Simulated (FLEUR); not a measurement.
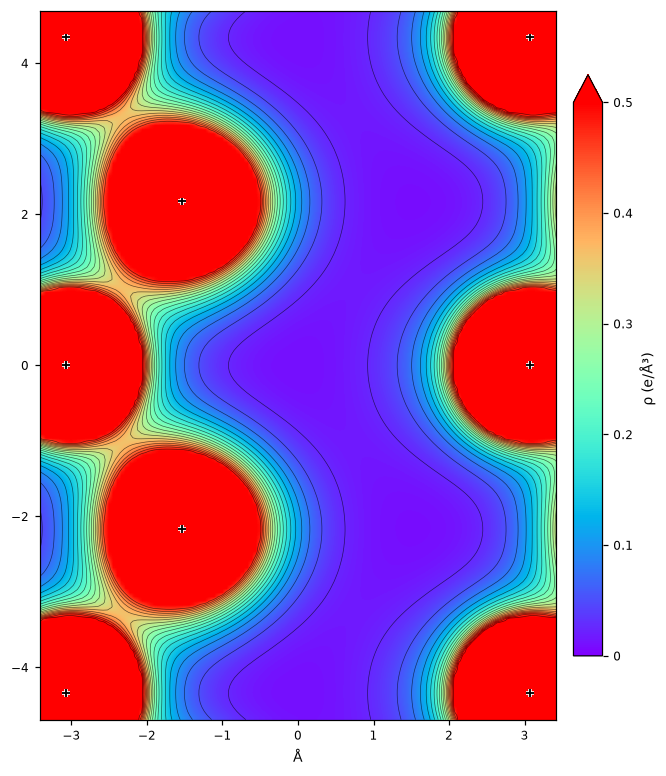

The total electron density on a plane through atoms (crosses mark nuclei in the plane).

All numbers below come from FLEUR, Kohn-Sham DFT of a periodic cell, PBEsol, all-electron.

Candidates:
A. MnS, a = 5.21 Å, b = 5.21 Å, c = 5.21 Å, α = 90.00°, β = 90.00°, γ = 90.00°. Space group Fm-3m; spin-polarised.
B. CrB$_{2}$, a = 2.97 Å, b = 2.97 Å, c = 3.07 Å, α = 90.00°, β = 90.00°, γ = 120.00°. Space group P6/mmm; spin-polarised.
C. CdSe, a = 6.14 Å, b = 6.14 Å, c = 6.14 Å, α = 90.00°, β = 90.00°, γ = 90.00°. Space group F-43m; a structure from a database of computed crystals, not necessarily the ambient phase.

Q: Which system is this?

A: Candidate C: CdSe on the (011) plane of the conventional cell, which holds Cd and Se. Cd–Se (2.66 Å): ρ at the midpoint is about 0.37 e/Å³.

Run times: 3 timed runs behind this (PBEsol single point; inputs of 2 to 3 atoms) took 2.5 to 4.9 min of wall time each, on one thread of various Arm Neoverse and Intel Xeon processors. The hosts were shared with other jobs, which can slow a run.
